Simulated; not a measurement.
The coordinates of a crystal:

```cif
data_structure
_symmetry_space_group_name_H-M 'P 1'
_symmetry_Int_Tables_number 1
_cell_length_a 2.9905
_cell_length_b 2.9905
_cell_length_c 7.6030
_cell_angle_alpha 90.000
_cell_angle_beta 90.000
_cell_angle_gamma 120.000
_cell_volume 58.88
loop_
_atom_site_label
_atom_site_type_symbol
_atom_site_fract_x
_atom_site_fract_y
_atom_site_fract_z
_atom_site_occupancy
Ta1 Ta 0.00000 0.00000 0.50000 1
Ta2 Ta 0.33333 0.66667 0.17552 1
Ta3 Ta 0.66667 0.33333 0.82448 1
N1 N 0.00000 0.00000 0.00000 1
```

**Before looking at a picture, describe the arrangement of atoms.**

The stoichiometry is Ta$_{3}$N. Space group: P-3m1 (No. 164). Lattice: primitive hexagonal. The cell has 4 atoms, namely 3 Ta, 1 N. Within bonding distance, the neighbour counts come to Ta 12 and N 6. Some metal-metal contacts may not be counted.

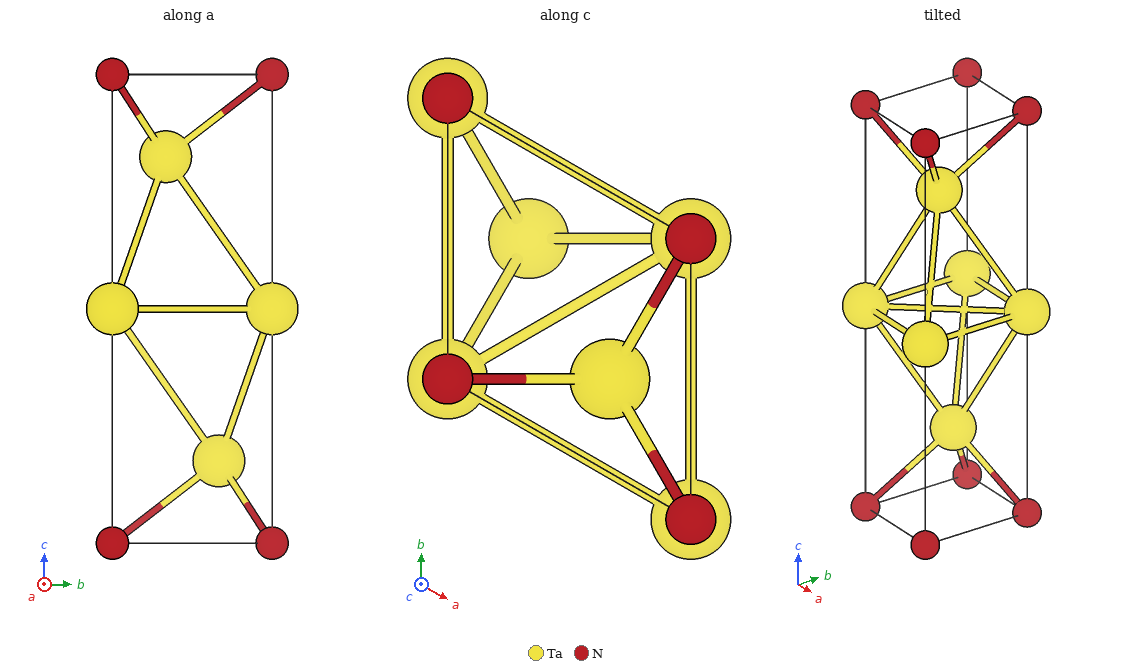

Drawn in the ball-and-stick manner and seen along the a axis, along the c axis and slightly off an axis. Thin lines show the conventional unit cell, with boundary atoms drawn in all their periodic places.

The model was built from a structure listed in the Materials Project. The picture shows the end point of a geometry optimisation with the program, DFT r2SCAN, scalar-relativistic, plane waves, PAW.

Run time: the r2SCAN cell relaxation behind this (4 atoms in its input) took 7 min of wall time on one thread of Intel Xeon at 2.5 GHz (Skylake/Cascade Lake), with a peak memory of 0.76 GiB. The command was `dft run input.yaml --threads 1 --pin off --max-ram 2560MiB --backend cpu --events-out ev --progress --plain --runs-dir out`. The host was shared with other jobs. The program was a development build.
